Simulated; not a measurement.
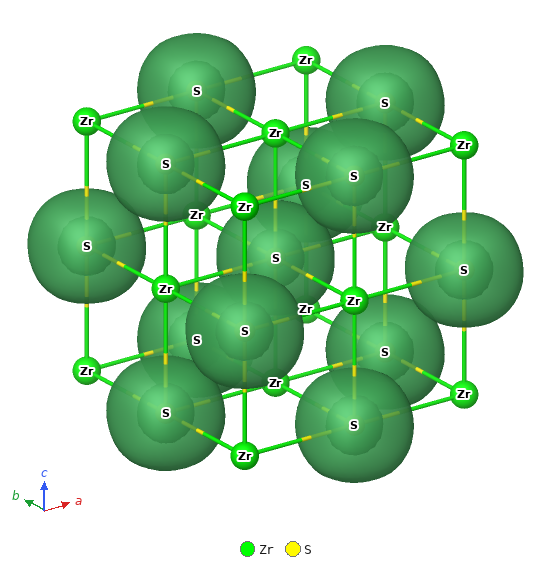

ZrS. Isosurface of the ELF at 0.7 (green), seen at an oblique angle. Only the valence region is drawn (cores and ρ < 0.01 e/Å³ removed). Sticks mark near contacts.

Space group Fm-3m.

Method: Kohn-Sham DFT of a periodic cell, revPBE with D4, built-in PAW.

In a PAW calculation such maps are meaningful between the atoms, not at the nuclei.

### Identify the bonds, lone pairs and shells in this picture.

The surface consists of four regions wrapped around S (the valence shell of each), counted in one cell of 8 atoms. Regions shared between cells count once.

Values along some short contacts:
Zr–S (2.59 Å): the ELF peaks at about 0.85 in the valence shell of S, 0.8 Å from its nucleus, and is about 0.25 at the midpoint: no shared electron pair shows on this line.

### Metal or insulator at this level of theory?

It is metallic or semimetallic at this level of theory: no gap opens.

The revPBE+D4 cell relaxation behind this (2 atoms in its input) took 3.6 s on 2 threads of Intel Xeon 6975P-C (Granite Rapids), with a peak memory of 0.37 GiB. The host was shared with other jobs. The program was a development build.
